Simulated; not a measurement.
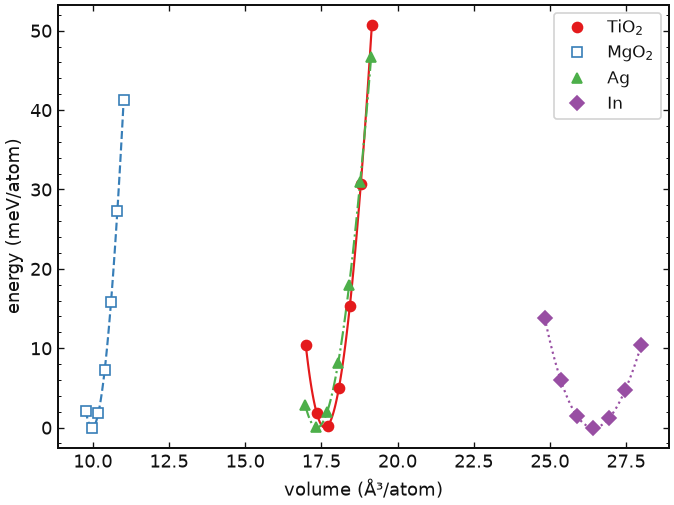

Calculation: plane-wave DFT, no spin polarisation; energies at scaled volumes of the given cell, shape and fractions fixed, counted from the fit's minimum, third-order Birch-Murnaghan fit. Level: r2SCAN.

| setting | value |
| --- | --- |
| occupations | Fermi–Dirac |
| smearing width | 0.05 eV |
| potentials | built-in PAW |
| wave cutoff | 500 eV |
| density cutoff | 2000 eV |

**Figure.** Energy against volume, with one curve for each compound, for Ag, In, MgO₂ and TiO₂ (all in space group R-3m (No. 166)).

Settings that differ: TiO2: k mesh 10×10×10; MgO2: k mesh 10×10×10; Ag: k mesh 10×10×10; In: k mesh 9×9×9.

The fitted equilibrium volumes, smallest first, are MgO₂ 9.978, Ag 17.356, TiO₂ 17.617, In 26.436 Å³/atom. The fitted bulk moduli, smallest first, are In 40.3, Ag 101.8, TiO₂ 139.6, MgO₂ 146.1 GPa.

Limits of the calculation: the atomic fractions, and in a volume scan the shape, are frozen while scaling, which makes layered, chain and framework solids too stiff.

Run times: 4 timed runs behind this (r2SCAN equation of state; inputs of 3 atoms) took 22 s to 2.8 min of wall time each, on 2 threads of various AMD EPYC and Intel Xeon processors. The hosts were shared, and the program was a development build.
